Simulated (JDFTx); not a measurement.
# InP: 7 runs along one coordinate

System: InP (F-43m, 2 atoms in the cell).
Method: Kohn-Sham DFT of a periodic cell, PBEsol, PseudoDojo-SR-PBEsol-0.4.1-standard, no spin polarisation (JDFTx 1.7.0 (patched build)).

The 7 runs differ only in the geometry, by an even scaling of the cell at fixed fractional positions. The structure derives from an entry of the Crystallography Open Database.

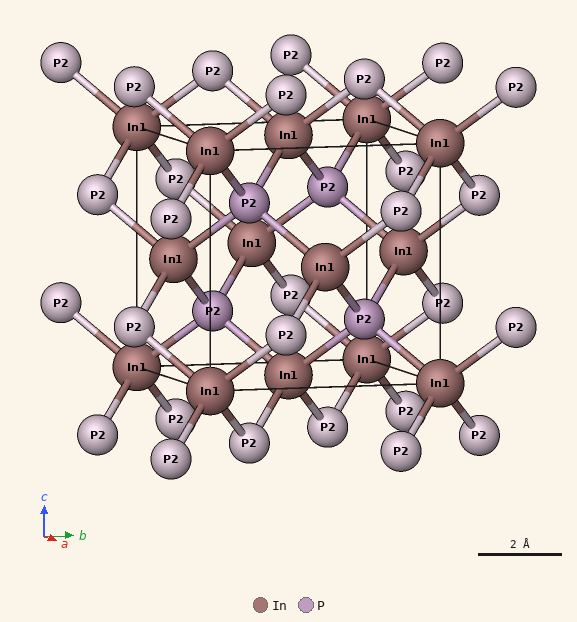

Figure 1. The structure of run 4 (ball-and-stick view of the cell 4 times as large as that of the calculation, set on its symmetry axes, seen slightly off an axis; neighbours outside the cell are drawn fainter; atoms are numbered from 1 in the order of the input). An atom can appear more than once, as a periodic image.

### Input of run 4
```
lattice \
    0.0000000000     5.5378424082     5.5378424082 \
    5.5378424082     0.0000000000     5.5378424082 \
    5.5378424082     5.5378424082     0.0000000000
coords-type Lattice
ion In     0.0000000000     0.0000000000     0.0000000000 1
ion P      0.7500000000     0.7500000000     0.7500000000 1

ion-species pseudo/In.upf
ion-species pseudo/P.upf
elec-cutoff 35 280
elec-ex-corr gga-PBEsol
kpoint-folding 8 8 8
elec-smearing Fermi 0.0018374661
elec-n-bands 15
electronic-SCF nIterations 100 energyDiffThreshold 1e-09
electronic-minimize nIterations 30 energyDiffThreshold 1e-7
forces-output-coords Cartesian

dump-name run.$VAR
dump End Ecomponents EigStats BandEigs Kpoints Forces Stress
```

Command:
```bash
jdftx -c 1 -i InP.in -o InP.out
```

Lattice vectors (Å) and fractional positions of run 4:
```
   0.000000    2.930500    2.930500
   2.930500    0.000000    2.930500
   2.930500    2.930500    0.000000
In  0.000000  0.000000  0.000000
P   0.750000  0.750000  0.750000
```

Run 2 differs from it as follows:
```diff
-    0.0000000000     5.5378424082     5.5378424082 \
-    5.5378424082     0.0000000000     5.5378424082 \
-    5.5378424082     5.5378424082     0.0000000000
+    0.0000000000     5.4629975251     5.4629975251 \
+    5.4629975251     0.0000000000     5.4629975251 \
+    5.4629975251     5.4629975251     0.0000000000
```

### Results, with one run withheld

```tsv
run	volume per atom (Å³)	free energy per atom, from the lowest run given (meV)	pressure (GPa)	gap on the mesh (eV)
1	23.657	28.96	5.68	0.95
2	24.160	?	?	?
3	24.663	4.63	2.18	0.72
4	25.167	0.12	0.70	0.61
5	25.670	0.00	−0.62	0.51
6	26.173	3.81	−1.80	0.40
7	26.677	11.12	−2.85	0.30
```

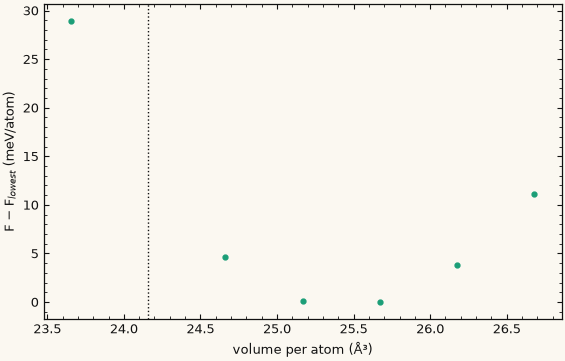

Figure 2. Free energy per atom of the runs given; the dotted line marks run 2.

What should run 2 give?

A cubic polynomial in V^(−2/3) (the Birch–Murnaghan form), fitted to the 6 runs given, misses them by under 0.01 meV per atom. With x = V^(−2/3) − 0.11603 Å⁻², it reads F = −0.32038 + 696.24 x + 8.906e+05 x² + 2.7088e+06 x³ (meV per atom). At run 2 it gives 14.04 meV per atom, and the run itself gives 14.05. The slope of the fit gives a pressure −dF/dV of 3.84 GPa there, and the run prints 3.83 GPa. The fit has its minimum at 25.430 Å³ per atom, where V d²F/dV² gives 66.5 GPa: the bulk modulus at this level, since symmetry fixes the shape and the positions. The gap on the mesh goes, without turning, from 0.95 eV in run 1 to 0.30 eV in run 7; run 2 has 0.83 eV. These are gaps of this functional on this mesh, which can miss the band edges; they aren't the measured gap.

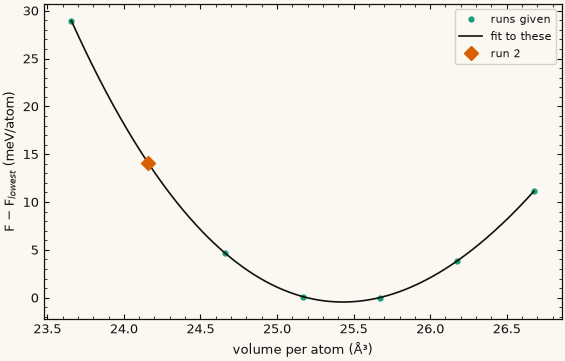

Figure 3. The fit and the withheld run.

### Some lines of the output (run 2)
```
[...]
unit cell volume = 326.079
     Etot =      -63.2829836363328866
        F =      -63.2829836967796666
	HOMO-LUMO gap: +0.030617
	Optical gap  : +0.030617 at state 0 ( [ +0.000000 +0.000000 +0.000000 ] spin 0 )
```

Run times: 7 timed runs behind this (PBEsol equation of state; inputs of 2 atoms) took 51 to 54 s of wall time each (median 52 s), on one thread of Intel Xeon 6975P-C (Granite Rapids). The hosts were shared with other jobs, which can slow a run.
